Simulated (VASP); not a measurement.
**Run report: WO$_{3}$, optical-spectrum calculation (part 1 of 3)**

- system: WO$_{3}$ (Pm-3m, 4 atoms in the cell)
- method: Kohn-Sham DFT of a periodic cell, LDA, VASP PAW LDA potentials, recommended, no spin polarisation (VASP 6.6.1)

The structure derives from a Materials Project entry.

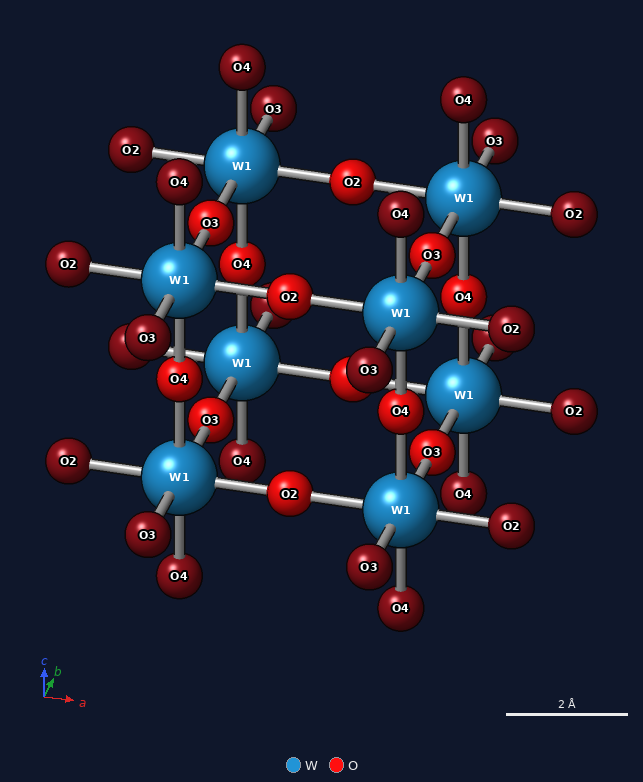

Fig. 1: The input geometry (ball-and-stick view of the cell of the calculation, seen at an oblique angle; neighbours outside the cell are drawn fainter; atoms are numbered from 1 in the order of the input).

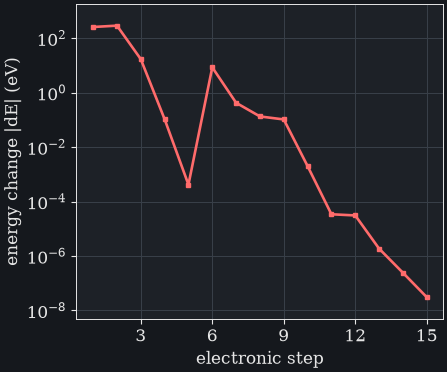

Fig. 2: Convergence of the self-consistent field: energy change |dE| against the electronic step. It takes 15 electronic steps. The density is held fixed in the first few steps, and dE rises again when its update begins.

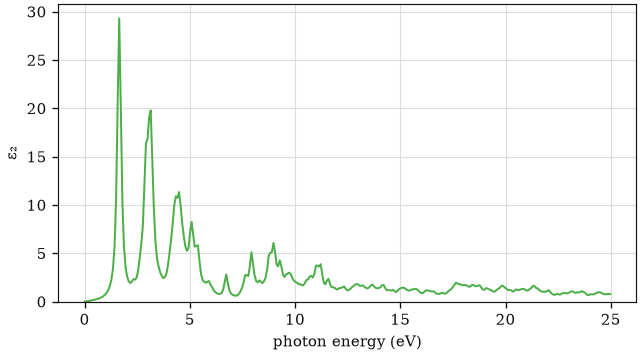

Fig. 3: Imaginary part of the dielectric function (first component that the program prints). The highest peak, 29.3, lies at 1.64 eV.

The input that produced these results follows, with the program's output.

## INCAR
```
PREC = Accurate
ENCUT = 520
EDIFF = 1E-7
ISMEAR = 0
SIGMA = 0.02
LREAL = False
LASPH = True
NELM = 100
ALGO = Normal
ISIF = 2
LWAVE = False
LCHARG = False
LOPTICS = True
NBANDS = 64
NEDOS = 2000
CSHIFT = 0.1
```

## KPOINTS
```
Automatic mesh
0
Gamma
  7 7 7
```

## POSCAR
```
WO3
1.0
    3.8062047500      0.0000000000      0.0000000000
    0.0000000000      3.8062047500      0.0000000000
    0.0000000000      0.0000000000      3.8062047500
W O
1 3
Direct
    0.0000000000      0.0000000000      0.0000000000
    0.5000000000      0.0000000000      0.0000000000
    0.0000000000      0.5000000000      0.0000000000
    0.0000000000      0.0000000000      0.5000000000
```

Command:
```bash
cat potpaw_LDA.64/W_sv/POTCAR potpaw_LDA.64/O/POTCAR > POTCAR
mpirun -np 1 vasp_std > vasp.out
```

## OSZICAR
```
N       E                     dE             d eps       ncg     rms          rms(c)
DAV:   1     0.259966626393E+03    0.25997E+03   -0.12102E+04  2560   0.512E+02
DAV:   2    -0.316778145143E+02   -0.29164E+03   -0.27204E+03  2768   0.191E+02
DAV:   3    -0.488090499320E+02   -0.17131E+02   -0.16880E+02  3080   0.453E+01
DAV:   4    -0.489155144876E+02   -0.10646E+00   -0.10644E+00  2944   0.339E+00
DAV:   5    -0.489159347702E+02   -0.42028E-03   -0.42028E-03  2896   0.213E-01    0.478E+01
DAV:   6    -0.403829030466E+02    0.85330E+01   -0.28021E+00  2736   0.185E+01    0.105E+01
DAV:   7    -0.399560470129E+02    0.42686E+00   -0.90045E-01  2808   0.586E+00    0.125E+01
DAV:   8    -0.398215884427E+02    0.13446E+00   -0.15713E-01  2896   0.370E+00    0.485E+00
DAV:   9    -0.397172494242E+02    0.10434E+00   -0.17862E-02  2816   0.153E+00    0.685E-01
DAV:  10    -0.397152384594E+02    0.20110E-02   -0.36248E-03  2944   0.329E-01    0.362E-01
DAV:  11    -0.397152727000E+02   -0.34241E-04   -0.35297E-04  2864   0.794E-02    0.127E-01
DAV:  12    -0.397152416652E+02    0.31035E-04   -0.18404E-05  2872   0.433E-02    0.466E-02
DAV:  13    -0.397152397938E+02    0.18714E-05   -0.20321E-06  2880   0.143E-02    0.651E-03
DAV:  14    -0.397152400370E+02   -0.24317E-06   -0.33595E-07  3000   0.203E-03    0.456E-03
DAV:  15    -0.397152400061E+02    0.30856E-07   -0.10278E-08  2568   0.121E-03
   1 F= -.39715240E+02 E0= -.39715240E+02  d E =-.132212E-20
 imaginary and real dielectric function
```

## Parts of OUTCAR
```
PREC = Accurate
   ENCUT = 520
   EDIFF = 1E-7
   ISMEAR = 0
   LREAL = False
   LASPH = True
   NELM = 100
   ISIF = 2

 ion  position               nearest neighbor table
   1  0.000  0.000  0.000-   2 1.90   3 1.90   4 1.90   4 1.90   3 1.90   2 1.90
   2  0.500  0.000  0.000-   1 1.90   1 1.90
   3  0.000  0.500  0.000-   1 1.90   1 1.90
   4  0.000  0.000  0.500-   1 1.90   1 1.90

  LATTYP: Found a simple cubic cell.
 ALAT       =     3.8062047500

  Lattice vectors:

 A1 = (   3.8062047500,   0.0000000000,   0.0000000000)
 A2 = (   0.0000000000,   3.8062047500,   0.0000000000)
 A3 = (   0.0000000000,   0.0000000000,   3.8062047500)

Analysis of symmetry for initial positions (statically):
=====================================================================
 Subroutine PRICEL returns:
 Original cell was already a primitive cell.

 Routine SETGRP: Setting up the symmetry group for a
 simple cubic supercell.

 Subroutine GETGRP returns: Found 48 space group operations
 (whereof 48 operations were pure point group operations)
 out of a pool of 48 trial point group operations.

The static configuration has the point symmetry O_h .

Analysis of symmetry for dynamics (positions and initial velocities):
=====================================================================
 Subroutine PRICEL returns:
 Original cell was already a primitive cell.

 Routine SETGRP: Setting up the symmetry group for a
 simple cubic supercell.

 Subroutine GETGRP returns: Found 48 space group operations
 (whereof 48 operations were pure point group operations)
 out of a pool of 48 trial point group operations.

The dynamic configuration has the point symmetry O_h .

 Subroutine INISYM returns: Found 48 space group operations
 (whereof 48 operations are pure point group operations),
 and found     1 'primitive' translations

----------------------------------------------------------------------------------------

                                     Primitive cell

  volume of cell :      55.1412

  direct lattice vectors                    reciprocal lattice vectors
     3.806204750  0.000000000  0.000000000     0.262728903  0.000000000  0.000000000
     0.000000000  3.806204750  0.000000000     0.000000000  0.262728903  0.000000000
     0.000000000  0.000000000  3.806204750     0.000000000  0.000000000  0.262728903

  length of vectors
     3.806204750  3.806204750  3.806204750     0.262728903  0.262728903  0.262728903

  position of ions in fractional coordinates (direct lattice)
     0.000000000  0.000000000  0.000000000
     0.500000000  0.000000000  0.000000000
     0.000000000  0.500000000  0.000000000
     0.000000000  0.000000000  0.500000000

  ion indices of the primitive-cell ions
   primitive index   ion index
                 1           1
                 2           2
                 3           3
                 4           4

----------------------------------------------------------------------------------------

 KPOINTS: Automatic mesh

Automatic generation of k-mesh.
 Grid dimensions read from file:
 generate k-points for:    7    7    7

 Generating k-lattice:

  Cartesian coordinates                     Fractional coordinates (reciprocal lattice)
     0.037532700  0.000000000  0.000000000     0.142857143  0.000000000  0.000000000
     0.000000000  0.037532700  0.000000000     0.000000000  0.142857143  0.000000000
     0.000000000  0.000000000  0.037532700     0.000000000  0.000000000  0.142857143

  Length of vectors
     0.037532700  0.037532700  0.037532700

  Shift w.r.t. Gamma in fractional coordinates (k-lattice)
     0.000000000  0.000000000  0.000000000

 Subroutine IBZKPT returns following result:
 ===========================================

 Found     20 irreducible k-points:

 Following reciprocal coordinates:
            Coordinates               Weight
  0.000000  0.000000  0.000000      1.000000
  0.142857  0.000000  0.000000      6.000000
  0.285714  0.000000  0.000000      6.000000
  0.428571  0.000000  0.000000      6.000000
  0.142857  0.142857  0.000000     12.000000
  0.285714  0.142857  0.000000     24.000000
  0.428571  0.142857  0.000000     24.000000
  0.285714  0.285714  0.000000     12.000000
  0.428571  0.285714  0.000000     24.000000
  0.428571  0.428571  0.000000     12.000000
  0.142857  0.142857  0.142857      8.000000
  0.285714  0.142857  0.142857     24.000000
  0.428571  0.142857  0.142857     24.000000
  0.285714  0.285714  0.142857     24.000000
  0.428571  0.285714  0.142857     48.000000
  0.428571  0.428571  0.142857     24.000000
  0.285714  0.285714  0.285714      8.000000
  0.428571  0.285714  0.285714     24.000000
  0.428571  0.428571  0.285714     24.000000
  0.428571  0.428571  0.428571      8.000000
   k-points           NKPTS =     20   k-points in BZ     NKDIM =     20   number of bands    NBANDS=     64
   number of dos      NEDOS =   2000   number of ions     NIONS =      4
   total plane-waves  NPLWV =  21952
   dimension x,y,z NGX =    28 NGY =   28 NGZ =   28
   dimension x,y,z NGXF=    56 NGYF=   56 NGZF=   56
   ions per type =               1   3
   NGX,Y,Z   is equivalent  to a cutoff of  12.23, 12.23, 12.23 a.u.
   NGXF,Y,Z  is equivalent  to a cutoff of  24.46, 24.46, 24.46 a.u.
 SYSTEM =  unknown system
   PREC   = accura    normal or accurate (medium, high low for compatibility)
   ISTART =      0    job   : 0-new  1-cont  2-samecut
   ICHARG =      2    charge: 1-file 2-atom 10-const
   ISPIN  =      1    spin polarized calculation?
   LNONCOLLINEAR =      F non collinear calculations
   LSORBIT =      F    spin-orbit coupling
   LASPH  =      T    aspherical Exc in radial PAW
   ENCUT  =  520.0 eV  38.22 Ry    6.18 a.u.   7.08  7.08  7.08*2*pi/ulx,y,z
   NELM   =    100;   NELMIN=  2; NELMDL= -5     # of ELM steps
   EDIFF  = 0.1E-06   stopping-criterion for ELM
   LREAL  =      F    real-space projection
   EDIFFG = 0.1E-05   stopping-criterion for IOM
   NSW    =      0    number of steps for IOM
   IBRION =     -1    ionic relax: 0-MD 1-quasi-New 2-CG
   NFREE  =      0    steps in history (QN), initial steepest desc. (CG)
   ISIF   =      2    stress and relaxation
   ISYM   =      2    0-nonsym 1-usesym 2-fastsym
   POTIM  = 0.5000    time-step for ionic-motion
   TEBEG  =    0.0;   TEEND  =   0.0 temperature during run
   PSTRESS=    0.0 pullay stress
   NELECT =      32.0000    total number of electrons
   NUPDOWN=      -1.0000    fix difference up-down
   EMIN   =  10.00;   EMAX   =-10.00  energy-range for DOS
   EFERMI =   0.00;   METHOD = LEGACY
   ISMEAR =     0;   SIGMA  =   0.02  broadening in eV -4-tet -1-fermi 0-gaus
   EFERMI_NEDOS =   21; number of points for ismear=-14 and -15
   IALGO  =     38    algorithm
   IMIX   =      4    mixing-type and parameters
     AMIX     =   0.40;   BMIX     =  1.00
     AMIX_MAG =   1.60;   BMIX_MAG =  1.00
  volume/ion in A,a.u.               =      13.79        93.03
  Fermi-wavevector in a.u.,A,eV,Ry     =   1.365524  2.580466 25.370183  1.864656
  Thomas-Fermi vector in A             =   2.491745
   LORBIT       =      0    0 simple, 1 ext, 2 COOP (PROOUT), +10 PAW based schemes
   GGA     = CA    functional components
   LHFCALC =     F    Hartree Fock is set to
   AEXX    =    0.0000 exact exchange contribution
   IVDW    =     0    specifies the selected vdW correction
   LEPSILON=     F    determine dielectric tensor
   LRPA    =     F    only Hartree local field effects (RPA)
 non-spin polarized calculation
 Gauss-broadening in eV      SIGMA  =   0.02
  energy-cutoff  :      520.00
  volume of cell :       55.14
 maximum number of plane-waves:      1503
   NGX = 15   NGY = 15   NGZ = 15

 number of electron      31.9999980 magnetization

 Free energy of the ion-electron system (eV)
  ---------------------------------------------------
  ext. energy  EPLUGINS =         0.00000000
  ---------------------------------------------------
  free energy    TOTEN  =       -39.71524001 eV

  energy without entropy =      -39.71524001  energy(sigma->0) =      -39.71524001

 E-fermi :   1.4234     XC(G=0): -10.3188     alpha+bet : -9.3489

 val. band max:        1.2971860182   @ k =   0.4286   0.4286   0.4286
 cond. band min:       1.8562188820   @ k =   0.0000   0.0000   0.0000
 fundamental gap:      0.5590328638
 Fermi energy:         1.4234118093

 k-point     1 :       0.0000    0.0000    0.0000
  band No.  band energies     occupation
      1     -73.0256      2.00000
      2     -37.4824      2.00000
      3     -37.4824      2.00000
      4     -37.4824      2.00000
      5     -16.8060      2.00000
      6     -15.9856      2.00000
      7     -15.9856      2.00000
      8      -1.7769      2.00000
      9      -1.7769      2.00000
     10      -1.7769      2.00000
     11       0.1572      2.00000
     12       0.1572      2.00000
     13       0.1572      2.00000
     14       0.2816      2.00000
     15       0.2816      2.00000
     16       0.2816      2.00000
     17       1.8562      0.00000
     18       1.8562      0.00000
     19       1.8562      0.00000
     20       6.9817      0.00000
     21       6.9817      0.00000
     22       7.8083      0.00000
     23      15.3155      0.00000
     24      15.3155      0.00000
     25      15.5551      0.00000
     26      17.8251      0.00000
     27      17.8251      0.00000
     28      17.8251      0.00000

 k-point     2 :       0.1429    0.0000    0.0000
  band No.  band energies     occupation
      1     -73.0255      2.00000
      2     -37.4968      2.00000
      3     -37.4817      2.00000
      4     -37.4817      2.00000
      5     -16.7098      2.00000
      6     -15.9808      2.00000
      7     -15.8336      2.00000
      8      -2.4449      2.00000
      9      -1.8158      2.00000
     10      -1.8158      2.00000
     11      -0.4615      2.00000
     12      -0.4615      2.00000
     13      -0.3009      2.00000
     14       0.0966      2.00000
     15       0.2446      2.00000
     16       0.2446      2.00000
     17       1.8669      0.00000
     18       2.8036      0.00000
     19       2.8036      0.00000
     20       6.9842      0.00000
     21       7.8714      0.00000
     22       8.2707      0.00000
     23      14.6754      0.00000
     24      15.6290      0.00000
     25      15.8059      0.00000
     26      17.7707      0.00000
     27      17.7707      0.00000
     28      18.7331      0.00000

 k-point     3 :       0.2857    0.0000    0.0000
  band No.  band energies     occupation
      1     -73.0252      2.00000
      2     -37.5290      2.00000
      3     -37.4801      2.00000
      4     -37.4801      2.00000
      5     -16.5729      2.00000
      6     -15.9710      2.00000
      7     -15.3465      2.00000
      8      -4.1395      2.00000
      9      -1.9877      2.00000
     10      -1.9877      2.00000
     11      -1.1174      2.00000
     12      -1.1174      2.00000
     13      -0.8716      2.00000
     14      -0.0361      2.00000
     15       0.2518      2.00000
     16       0.2518      2.00000
     17       1.8909      0.00000
     18       4.2471      0.00000
     19       4.2471      0.00000
     20       6.9896      0.00000
     21       8.7911      0.00000
     22       9.7577      0.00000
     23      13.4911      0.00000
     24      16.4079      0.00000
     25      16.6915      0.00000
     26      17.7068      0.00000
     27      17.7068      0.00000
     28      20.2954      0.00000

 k-point     4 :       0.4286    0.0000    0.0000
  band No.  band energies     occupation
      1     -73.0250      2.00000
      2     -37.5546      2.00000
      3     -37.4789      2.00000
      4     -37.4789      2.00000
      5     -16.5113      2.00000
      6     -15.9631      2.00000
      7     -14.8120      2.00000
      8      -5.4953      2.00000
      9      -2.2255      2.00000
     10      -2.2255      2.00000
     11      -1.3302      2.00000
     12      -1.3302      2.00000
     13      -1.1304      2.00000
     14      -0.1394      2.00000
     15       0.2591      2.00000
     16       0.2591      2.00000
     17       1.9104      0.00000
     18       5.2617      0.00000
     19       5.2617      0.00000
     20       6.9939      0.00000
     21       9.6869      0.00000
     22      10.5625      0.00000
     23      12.4921      0.00000
     24      17.1447      0.00000
     25      17.7229      0.00000
     26      17.8958      0.00000
     27      17.8958      0.00000
     28      18.8283      0.00000

 k-point     5 :       0.1429    0.1429    0.0000
  band No.  band energies     occupation
      1     -73.0254      2.00000
      2     -37.4962      2.00000
      3     -37.4960      2.00000
      4     -37.4810      2.00000
      5     -16.6013      2.00000
      6     -15.8905      2.00000
      7     -15.7791      2.00000
      8      -2.4680      2.00000
      9      -2.4677      2.00000
     10      -1.8442      2.00000
     11      -1.2713      2.00000
     12      -0.6584      2.00000
     13      -0.2140      2.00000
     14      -0.2052      2.00000
     15      -0.0999      2.00000
     16       0.2756      2.00000
     17       2.7370      0.00000
     18       2.8804      0.00000
     19       3.3196      0.00000
     20       7.4452      0.00000
     21       8.5228      0.00000
     22       8.5246      0.00000
     23      14.7918      0.00000
     24      15.0662      0.00000
     25      16.0146      0.00000
     26      17.6471      0.00000
     27      18.6258      0.00000
     28      18.6821      0.00000

 [... the levels of 14 k-points are left out ...]

 k-point    20 :       0.4286    0.4286    0.4286
  band No.  band energies     occupation
      1     -73.0239      2.00000
      2     -37.5473      2.00000
      3     -37.5472      2.00000
      4     -37.5472      2.00000
      5     -14.7807      2.00000
      6     -14.7267      2.00000
      7     -14.7267      2.00000
      8      -5.6104      2.00000
      9      -5.6104      2.00000
     10      -5.0422      2.00000
     11      -4.0253      2.00000
     12      -4.0028      2.00000
     13      -4.0028      2.00000
     14       1.2589      2.00000
     15       1.2589      2.00000
     16       1.2972      2.00000
     17       6.5563      0.00000
     18       6.6127      0.00000
     19       6.6127      0.00000
     20      10.2055      0.00000
     21      13.5143      0.00000
     22      13.5143      0.00000
     23      14.2992      0.00000
     24      14.9436      0.00000
     25      14.9436      0.00000
     26      16.4028      0.00000
     27      16.4028      0.00000
     28      16.9552      0.00000
 [bands above 28 left out]
```
